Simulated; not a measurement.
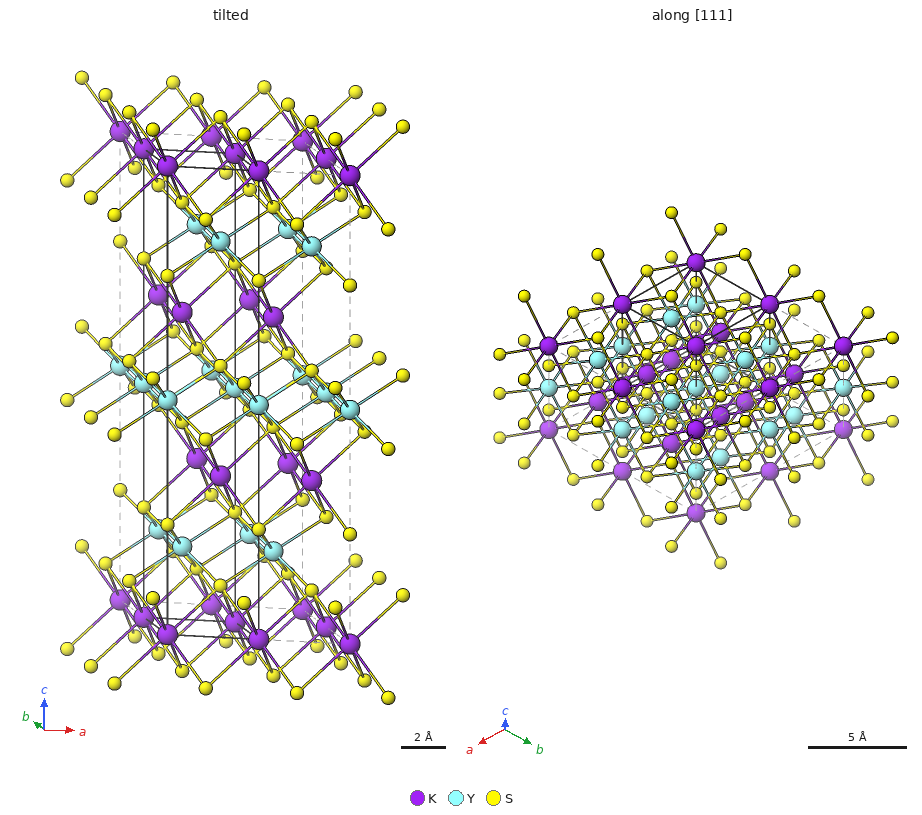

Ball-and-stick drawing of the structure, looking slightly off an axis and along [111]. A 2×2×1 array of cells is drawn; the conventional unit cell has the solid edges. A few atoms beyond the faces are included.

Chemical formula KYS2. The lattice is rhombohedral (trigonal R) and the space group R-3m (No. 166). In terms of structure types, this is α-NaFeO₂ type. Cell content: 3 K, 3 Y, 6 S, that is 3 formula units. K is coordinated by six S in a distorted octahedral arrangement at about 3.3 Å. The neighbours of Y are six S in a distorted octahedral arrangement at about 2.9 Å. About every S there are three K and three Y in a distorted octahedral arrangement (about 3.3 Å to K, 2.9 Å to Y). With all bonds counted the structure is a three-dimensional framework. Leaving out the bonds to K, what remains is YS2 layers parallel to (001).

It goes back to a measured structure from the Crystallography Open Database. The cell was then strained or its atoms displaced on purpose. It was run through an electronic-structure code as a DFT input.

At this level of theory the cell isn't at rest (stretched, at -7 GPa and force components up to 0.6 eV/Å), so its distances can differ from those at equilibrium, the more so the softer the solid.

The PBEsol single point behind this (4 atoms in its input) needed 6.5 s on one thread (processor not recorded). Command: `dft run input.yaml --threads 1 --pin off --max-ram 1228MiB --backend cpu --events-out ev --progress --plain --runs-dir out`. The program was a development build.
